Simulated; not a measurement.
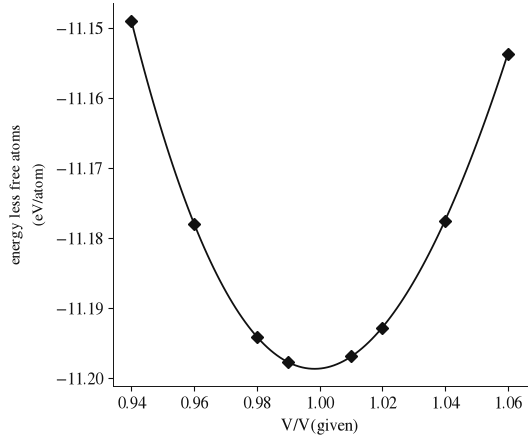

The plot gives the computed energy less free atoms against V/V(given).

Calculation: periodic Kohn-Sham DFT of a crystal at fixed atoms, scaled to the stated factor times the given cell; pressure positive in compression, energy less spherical unpolarised free atoms. Level: PBEsol.

For which of these solids was it computed?
A. WC, P-6m2 (No. 187), 10.3 Å³/atom
B. InSe, C2/m (No. 12), 26.1 Å³/atom
C. TiSe₂, P-3m1 (No. 164), 21.7 Å³/atom

A, WC: energy less free atoms from −11.1977 eV/atom to −11.1490 eV/atom, V0 10.29 Å³/atom, B0 408 GPa. The others give: TiSe₂, energy less free atoms from −6.1107 eV/atom to −6.0865 eV/atom, V0 21.08 Å³/atom, B0 88.1 GPa; InSe, energy less free atoms from −3.8502 eV/atom to −3.8324 eV/atom, V0 26 Å³/atom, B0 59 GPa.

For InSe, limits of the calculation: the atomic fractions, and in a volume scan the shape, are frozen while scaling, which makes layered, chain and framework solids too stiff.

For TiSe₂, limits of the calculation: the atomic fractions, and in a volume scan the shape, are frozen while scaling, which makes layered, chain and framework solids too stiff.

For WC, limits of the calculation: no spin-orbit coupling on heavy atoms; the atomic fractions, and in a volume scan the shape, are frozen while scaling, which makes layered, chain and framework solids too stiff.

Cost: 22 timed runs behind this (inputs of 2 to 4 atoms) took 16 s to 3.3 min of wall time each (median 78 s), on one thread of various AMD EPYC, Arm Neoverse and Intel Xeon processors. Launch command of the longest: `dft run input.yaml --threads 1 --pin off --max-ram 6144MiB --backend cpu --events-out ev --progress --plain --runs-dir out`. The hosts were shared, and the program was a development build.
